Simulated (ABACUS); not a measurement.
## Electronic-structure run, with input and output: NaCl

NaCl (Fm-3m, 2 atoms in the cell), computed with Kohn-Sham DFT of a periodic cell, RPBE, SSSP 1.3 efficiency PBE, no spin polarisation (ABACUS 3.10.1).

The structure derives from a Materials Project entry.

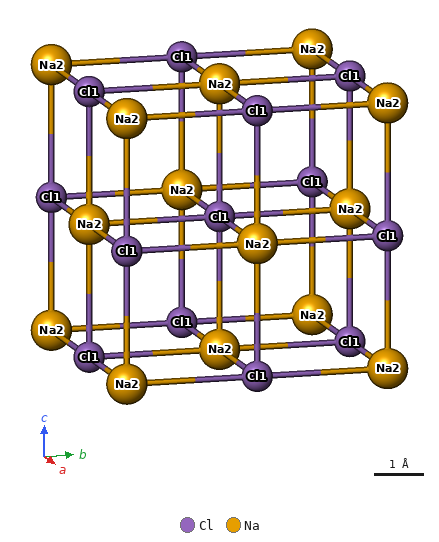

*The structure (ball-and-stick view of the cell 4 times as large as that of the calculation, set on its symmetry axes, seen slightly off an axis; atoms are numbered from 1 in the order of the input).*

Near neighbours in the crystal (not all of them lie inside the picture): Cl has 6 Na at 2.79 Å; Na has 6 Cl at 2.79 Å.

**Key numbers**

- outcome: converged
- space group (tolerance 0.01 Å): Fm-3m (225)
- electrons treated: 16
- free energy: −1755.4735 eV
- Fermi energy of the self-consistent step: 4.195 eV
- gap on the k-point mesh: 5.55 eV
- pressure: 3.64 GPa
- largest force (length of the vector): under 0.001 eV/Å
- hardware: 4 threads of AMD EPYC (Zen 4), 16 GiB of memory available, shared host
- wall time: 20 s (CPU time 81 s)
- peak memory: 0.92 GiB

**Input file**
```
INPUT_PARAMETERS
suffix              NaCl
calculation         scf
basis_type          pw
pseudo_dir          ./
symmetry            1
dft_functional      GGA_X_RPBE+GGA_C_PBE
ecutwfc             55
pseudo_rcut         10
nspin               1
nbands              18
ks_solver           dav
smearing_method     fd
smearing_sigma      0.00367493
scf_thr             1e-08
scf_nmax            100
mixing_type         broyden
mixing_beta         0.7
cal_force           1
cal_stress          1
ecutrho             440
out_chg             1
out_pot             2
out_elf             0
kpar                4
```

**File STRU**
```
ATOMIC_SPECIES
Cl 35.4500 cl_pbe_v1.4.uspp.F.UPF
Na 22.9898 na_pbe_v1.5.uspp.F.UPF

LATTICE_CONSTANT
7.4670677708

LATTICE_VECTORS
0.0000000000 0.7071067812 0.7071067812
0.7071067812 0.0000000000 0.7071067812
0.7071067812 0.7071067812 0.0000000000

ATOMIC_POSITIONS
Cartesian

Cl
0.0
1
0.7071067812 0.7071067812 0.7071067812 1 1 1

Na
0.0
1
0.0000000000 0.0000000000 0.0000000000 1 1 1
```

**File KPT**
```
K_POINTS
0
Gamma
6 6 6 0 0 0
```

Launched with:
```bash
OMP_NUM_THREADS=1 mpirun -np 4 abacus > log
```

**What the program printed**
```
ABACUS v3.10.1

               Atomic-orbital Based Ab-initio Computation at UStc

 ------------------------------------------------------------------------------------

 READING GENERAL INFORMATION
                           global_out_dir = OUT.NaCl/
                           global_in_card = INPUT
                               pseudo_dir = ./
                              orbital_dir =
                                    DSIZE = 4
                                    GSIZE = 1

 READING UNITCELL INFORMATION
                                    ntype = 2
                  lattice constant (Bohr) = 7.46707
              lattice constant (Angstrom) = 3.9514

 READING ATOM TYPE 1
                               atom label = Cl
                      L=0, number of zeta = 1
                      L=1, number of zeta = 1
                      L=2, number of zeta = 1
             number of atom for this type = 1

 READING ATOM TYPE 2
                               atom label = Na
                      L=0, number of zeta = 1
                      L=1, number of zeta = 1
                      L=2, number of zeta = 1
             number of atom for this type = 1

                        TOTAL ATOM NUMBER = 2
CARTESIAN COORDINATES ( UNIT =       7.467067770800 Bohr ).
    atom                   x                   y                   z     mag                  vx                  vy                  vz
tauc_Cl1            0.7071067812        0.7071067812        0.7071067812  0.0000        0.0000000000        0.0000000000        0.0000000000
tauc_Na1            0.0000000000        0.0000000000        0.0000000000  0.0000        0.0000000000        0.0000000000        0.0000000000

                          Volume (Bohr^3) = 294.398
                             Volume (A^3) = 43.6253

 Lattice vectors: (Cartesian coordinate: in unit of a_0)
                   +0           +0.707107           +0.707107
            +0.707107                  +0           +0.707107
            +0.707107           +0.707107                  +0
 Reciprocal vectors: (Cartesian coordinate: in unit of 2 pi/a_0)
            -0.707107           +0.707107           +0.707107
            +0.707107           -0.707107           +0.707107
            +0.707107           +0.707107           -0.707107
 The esolver type has been set to : ksdft_pw

                PAO radial cut off (Bohr) = 10

 Read in pseudopotential file is cl_pbe_v1.4.uspp.F.UPF
                     pseudopotential type = US
          exchange-correlation functional = PBE
                 nonlocal core correction = 1
                        valence electrons = 7
                                     lmax = 2
                           number of zeta = 2
                     number of projectors = 6
                           L of projector = 0
                           L of projector = 0
                           L of projector = 1
                           L of projector = 1
                           L of projector = 2
                           L of projector = 2
 XC functional updated to : GGA_X_RPBE+GGA_C_PBE
          exchange-correlation functional = GGA_X_RPBE+GGA_C_PBE
                PAO radial cut off (Bohr) = 10

 Read in pseudopotential file is na_pbe_v1.5.uspp.F.UPF
                     pseudopotential type = US
          exchange-correlation functional = PBE
                 nonlocal core correction = 0
                        valence electrons = 9
                                     lmax = 2
                           number of zeta = 3
                     number of projectors = 5
                           L of projector = 0
                           L of projector = 0
                           L of projector = 1
                           L of projector = 1
                           L of projector = 2
 XC functional updated to : GGA_X_RPBE+GGA_C_PBE
          exchange-correlation functional = GGA_X_RPBE+GGA_C_PBE
     initial pseudo atomic orbital number = 9

 SETUP THE ELECTRONS NUMBER
            electron number of element Cl = 7
      total electron number of element Cl = 7
            electron number of element Na = 9
      total electron number of element Na = 9
            AUTOSET number of electrons:  = 16
                           occupied bands = 8
                                   NBANDS = 18
                                   NLOCAL = 18

%%%%%%%%%%%%%%%%%%%%%%%%%%%%%%%%%%%%%%%%%%%%%%%%%%%%%%%%%%%%%%%%%%%%%%%%%%%%%%%%%%%%%%%%%%%%%%%%%%%%%%%%%%
 Warning: the number of valence electrons in pseudopotential > 1 for Na: [Ne] 3s1
 Pseudopotentials with additional electrons can yield (more) accurate outcomes, but may be less efficient.
 If you're confident that your chosen pseudopotential is appropriate, you can safely ignore this warning.
%%%%%%%%%%%%%%%%%%%%%%%%%%%%%%%%%%%%%%%%%%%%%%%%%%%%%%%%%%%%%%%%%%%%%%%%%%%%%%%%%%%%%%%%%%%%%%%%%%%%%%%%%%

 SETUP THE PLANE WAVE BASIS
 energy cutoff for charge/potential (unit:Ry) = 220
            fft grid for charge/potential = [ 36, 36, 36 ]
                        fft grid division = [ 1, 1, 1 ]
        big fft grid for charge/potential = [ 50, 50, 50 ]
                                     nbxx = 125000
                                     nrxx = 46656

 SETUP PLANE WAVES FOR CHARGE/POTENTIAL
                    number of plane waves = 16361
                         number of sticks = 847

 PARALLEL PW FOR CHARGE/POTENTIAL
     PROC   COLUMNS(POT)             PW
        1            847          16361
 --------------- sum -------------------
        1            847          16361
                            number of |g| = 210
                                  max |g| = 310
                                  min |g| = 0

 energy cutoff for dense charge/potential (unit:Ry) = 440
      fft grid for dense charge/potential = [ 50, 50, 50 ]
                                     nrxx = 125000

 SETUP PLANE WAVES FOR dense CHARGE/POTENTIAL
                    number of plane waves = 45767
                         number of sticks = 1675

 PARALLEL PW FOR dense CHARGE/POTENTIAL
     PROC   COLUMNS(POT)             PW
        1           1675          45767
 --------------- sum -------------------
        1           1675          45767
                            number of |g| = 417
                                  max |g| = 620
                                  min |g| = 0

----------- Double Check Mixing Parameters Begin ------------
mixing_type: broyden
mixing_beta: 0.7
mixing_gg0: 1
mixing_gg0_min: 0.1
mixing_ndim: 8
----------- Double Check Mixing Parameters End ------------

 LATTICE VECTORS: (CARTESIAN COORDINATE: IN UNIT OF A0)
                   +0           +0.707107           +0.707107
            +0.707107                  +0           +0.707107
            +0.707107           +0.707107                  +0
                       right hand lattice = 1
                                   NORM_A = 1
                                   NORM_B = 1
                                   NORM_C = 1
                           ALPHA (DEGREE) = 60
                           BETA  (DEGREE) = 60
                           GAMMA (DEGREE) = 60

 The lattice vectors have been changed (STRU_SIMPLE.cif)

(for optimal symmetric configuration:)
                             BRAVAIS TYPE = 3
                     BRAVAIS LATTICE NAME = 03. Cubic F (face-centered)
                                    ibrav = 3
                                    IBRAV = 3
                                  BRAVAIS = FACE CENTERED CUBIC
                       LATTICE CONSTANT A = 1.41421
Original cell was already a primitive cell.
                        ROTATION MATRICES = 48
              PURE POINT GROUP OPERATIONS = 48
                   SPACE GROUP OPERATIONS = 48
                              POINT GROUP = O_h
               POINT GROUP IN SPACE GROUP = O_h

 SETUP K-POINTS
                                    nspin = 1
                   Input type of k points = Monkhorst-Pack(Gamma)
                                   nkstot = 216
                       right hand lattice = 1
(for reciprocal lattice: )
                             BRAVAIS TYPE = 2
                     BRAVAIS LATTICE NAME = 02. Cubic I (body-centered)
                                    ibrav = 2
                       right hand lattice = 1
(for k-lattice: )
                             BRAVAIS TYPE = 2
                     BRAVAIS LATTICE NAME = 02. Cubic I (body-centered)
                                    ibrav = 2
                       right hand lattice = 1
                        ROTATION MATRICES = 48
                               nkstot_ibz = 16
K-POINTS REDUCTION ACCORDING TO SYMMETRY
     IBZ    DIRECT_X    DIRECT_Y    DIRECT_Z  WEIGHT  ibz2bz
       1  0.00000000  0.00000000  0.00000000  0.0046       0
       2  0.16666667  0.16666667  0.16666667  0.0370       1
       3  0.33333333  0.33333333  0.33333333  0.0370       2
       4  0.50000000  0.50000000  0.50000000  0.0185       3
       5  0.16666667  0.16666667  0.00000000  0.0278       7
       6  0.33333333  0.33333333  0.16666667  0.1111       8
       7  0.50000000  0.50000000  0.33333333  0.1111       9
       8  0.50000000  0.33333333  0.33333333  0.1111      10
       9  0.33333333  0.16666667  0.16666667  0.0556      11
      10  0.33333333  0.33333333  0.00000000  0.0278      14
      11  0.50000000  0.50000000  0.16666667  0.1111      15
      12 -0.33333333  0.33333333  0.33333333  0.0556      16
      13  0.50000000  0.50000000  0.00000000  0.0139      21
      14  0.50000000  0.33333333  0.16666667  0.1111      51
      15  0.50000000  0.33333333 -0.33333333  0.1111      52
      16  0.50000000  0.33333333 -0.16666667  0.0556      58

                               nkstot now = 16
[... K-POINTS DIRECT COORDINATES: 16 rows ...]

           k-point number in this process = 4
       minimum distributed K point number = 4
[... stars of the k points ...]

[... K-POINTS CARTESIAN COORDINATES: 4 rows ...]

[... K-POINTS DIRECT COORDINATES: 4 rows ...]

 SETUP PLANE WAVES FOR WAVE FUNCTIONS
     energy cutoff for wavefunc (unit:Ry) = 55
              fft grid for wave functions = [ 36, 36, 36 ]
                    number of plane waves = 2445
                         number of sticks = 241

 PARALLEL PW FOR WAVE FUNCTIONS
     PROC   COLUMNS(POT)             PW
        1            241           2445
 --------------- sum -------------------
        1            241           2445

 SETUP NONLOCAL PSEUDOPOTENTIALS IN PLANE WAVE BASIS
 Cl non-local projectors:
 projector 1 L=0
 projector 2 L=0
 projector 3 L=1
 projector 4 L=1
 projector 5 L=2
 projector 6 L=2
 Na non-local projectors:
 projector 1 L=0
 projector 2 L=0
 projector 3 L=1
 projector 4 L=1
 projector 5 L=2
      TOTAL NUMBER OF NONLOCAL PROJECTORS = 31

 Init Non-Local PseudoPotential table :
 Init Non-Local-Pseudopotential done.

                                     npwx = 2085

 Make real space PAO into reciprocal space.
       max mesh points in Pseudopotential = 729
     dq(describe PAO in reciprocal space) = 0.01
                                    max q = 894

 number of pseudo atomic orbitals for Cl is 2

 number of pseudo atomic orbitals for Na is 3
WARNING: norm of atomic wavefunction # 3 of atomic type Na is 0.99685, renormalized

 -------------------------------------------
 SELF-CONSISTENT
 -------------------------------------------
                                 init_chg = atomic

 PW ALGORITHM --------------- ION=   1  ELEC=   1--------------------------------

 Notice: Threshold on eigenvalues was too large.
 hsover_error=0.16 > DRHO=0.0581112
 Origin diag ethr = 0.01
 New diag ethr = 0.000363195

 Density error is 0.0576936806168
                          Error Threshold = 0.000363195071092
----------------------------------------------------------
     Energy           Rydberg                 eV
----------------------------------------------------------
 E_KohnSham     -129.0110977898      -1755.2860351769
 E_Harris       -128.8237330035      -1752.7368064788
 E_Fermi        0.1350591515         1.8375740273
----------------------------------------------------------

 PW ALGORITHM --------------- ION=   1  ELEC=   2--------------------------------

 Density error is 0.00328898064681
                          Error Threshold = 0.000360585503855
----------------------------------------------------------
     Energy           Rydberg                 eV
----------------------------------------------------------
 E_KohnSham     -129.0240371121      -1755.4620836879
 E_Harris       -129.1285362515      -1756.8838674205
 E_Fermi        0.3017894617         4.1060562752
----------------------------------------------------------

 PW ALGORITHM --------------- ION=   1  ELEC=   3--------------------------------

 Density error is 0.000443902800448
                          Error Threshold = 2.05561290426e-05
----------------------------------------------------------
     Energy           Rydberg                 eV
----------------------------------------------------------
 E_KohnSham     -129.0247715245      -1755.4720758812
 E_Harris       -129.0588856986      -1755.9362230323
 E_Fermi        0.3051735602         4.1520992974
----------------------------------------------------------

 PW ALGORITHM --------------- ION=   1  ELEC=   4--------------------------------

 Density error is 4.12123196219e-06
                          Error Threshold = 2.7743925028e-06
----------------------------------------------------------
     Energy           Rydberg                 eV
----------------------------------------------------------
 E_KohnSham     -129.0248696843      -1755.4734114135
 E_Harris       -129.0129033694      -1755.3106013478
 E_Fermi        0.3078522565         4.1885448312
----------------------------------------------------------

 PW ALGORITHM --------------- ION=   1  ELEC=   5--------------------------------

 Density error is 5.69719876811e-07
                          Error Threshold = 2.57576997637e-08
----------------------------------------------------------
     Energy           Rydberg                 eV
----------------------------------------------------------
 E_KohnSham     -129.0248743054      -1755.4734742866
 E_Harris       -129.0233549590      -1755.4528025192
 E_Fermi        0.3081571161         4.1926926583
----------------------------------------------------------

 PW ALGORITHM --------------- ION=   1  ELEC=   6--------------------------------

 Density error is 5.14683082791e-08
                          Error Threshold = 3.56074923007e-09
----------------------------------------------------------
     Energy           Rydberg                 eV
----------------------------------------------------------
 E_KohnSham     -129.0248753852      -1755.4734889792
 E_Harris       -129.0253746049      -1755.4802812113
 E_Fermi        0.3083283035         4.1950217819
----------------------------------------------------------

 PW ALGORITHM --------------- ION=   1  ELEC=   7--------------------------------

 Density error is 5.27966778487e-09
                          Error Threshold = 3.21676926744e-10
----------------------------------------------------------
     Energy           Rydberg                 eV
----------------------------------------------------------
 E_KohnSham     -129.0248754047      -1755.4734892444
 E_KS(sigma->0) -129.0248754047      -1755.4734892444
 E_Harris       -129.0245643874      -1755.4692576368
 E_band         -17.0134320875       -231.4796189254
 E_one_elec     -80.7167698682       -1098.2079943616
 E_Hartree      45.2189136456        615.2348829495
 E_xc           -24.0822812030       -327.6562451989
 E_Ewald        -69.4447379791       -944.8441326334
 E_entropy(-TS) 0.0000000000         0.0000000000
 E_descf        0.0000000000         0.0000000000
 E_exx          0.0000000000         0.0000000000
 E_Fermi        0.3083199368         4.1949079471
----------------------------------------------------------

 charge density convergence is achieved
 final etot is -1755.4734892 eV
 EFERMI = 4.1949079471 eV
The vacuum level is 5.3876404646 eV

 STATE ENERGY(eV) AND OCCUPATIONS    NSPIN == 1
 1/4 kpoint (Cartesian) = 0.0000 0.0000 0.0000 (2085 pws)
       1       -47.6240     0.00925926
       2       -19.5172     0.00925926
       3       -19.5172     0.00925926
       4       -19.5172     0.00925926
       5       -11.3787     0.00925926
       6        1.32065     0.00925926
       7        1.32065     0.00925926
       8        1.32065     0.00925926
       9        6.86727    5.68485e-26
      10        12.5724    1.58681e-75
      11        12.5724    1.58681e-75
      12        12.5724    1.58681e-75
      13        14.6188        0.00000
      14        14.6188        0.00000
      15        16.7339        0.00000
      16        19.0461        0.00000
      17        19.0461        0.00000
      18        19.0461        0.00000

 2/4 kpoint (Cartesian) = 0.11785 0.11785 0.11785 (2022 pws)
       1       -47.6238      0.0740741
       2       -19.5251      0.0740741
       3       -19.5177      0.0740741
       4       -19.5177      0.0740741
       5       -11.2944      0.0740741
       6       0.726015      0.0740741
       7        1.24922      0.0740741
       8        1.24922      0.0740741
       9        7.67305    4.55890e-32
      10        11.8670    1.70201e-68
      11        12.8620    3.87391e-77
      12        12.8620    3.87391e-77
      13        14.3666        0.00000
      14        14.3666        0.00000
      15        17.8403        0.00000
      16        19.1312        0.00000
      17        20.2963        0.00000
      18        20.2963        0.00000

 3/4 kpoint (Cartesian) = 0.23570 0.23570 0.23570 (2030 pws)
       1       -47.6233      0.0740741
       2       -19.5409      0.0740741
       3       -19.5188      0.0740741
       4       -19.5188      0.0740741
       5       -11.1185      0.0740741
       6      -0.212228      0.0740741
       7        1.11294      0.0740741
       8        1.11294      0.0740741
       9        8.74742    2.12323e-41
      10        11.7766    1.03812e-67
      11        12.7004    9.80821e-76
      12        12.7004    9.80821e-76
      13        15.4574        0.00000
      14        15.4574        0.00000
      15        17.1353        0.00000
      16        20.7633        0.00000
      17        21.7143        0.00000
      18        21.7143        0.00000

 4/4 kpoint (Cartesian) = 0.35355 0.35355 0.35355 (2036 pws)
       1       -47.6231      0.0370370
       2       -19.5487      0.0370370
       3       -19.5194      0.0370370
       4       -19.5194      0.0370370
       5       -11.0263      0.0370370
       6      -0.613001      0.0370370
       7        1.04779      0.0370370
       8        1.04779      0.0370370
       9        8.92098    3.29953e-43
      10        12.4608    5.90961e-74
      11        12.4797    4.05331e-74
      12        12.4797    4.05331e-74
      13        16.8750        0.00000
      14        17.3024        0.00000
      15        17.3024        0.00000
      16        19.0002        0.00000
      17        19.0988        0.00000
      18        19.0988        0.00000

------------------------------------------------------------------------------------------
 TOTAL-FORCE (eV/Angstrom)
------------------------------------------------------------------------------------------
                       Cl1         0.0000000000         0.0000000000         0.0000000000
                       Na1         0.0000000000         0.0000000000         0.0000000000
------------------------------------------------------------------------------------------

----------------------------------------------------------------
 TOTAL-STRESS (KBAR)
----------------------------------------------------------------
        36.4402637913        -0.0000000000         0.0000000000
        -0.0000000000        36.4402637913         0.0000000000
        -0.0000000000         0.0000000000        36.4402637913
----------------------------------------------------------------
 TOTAL-PRESSURE: 36.440264 KBAR

 --------------------------------------------
 !FINAL_ETOT_IS -1755.4734892443768786 eV
 --------------------------------------------
```
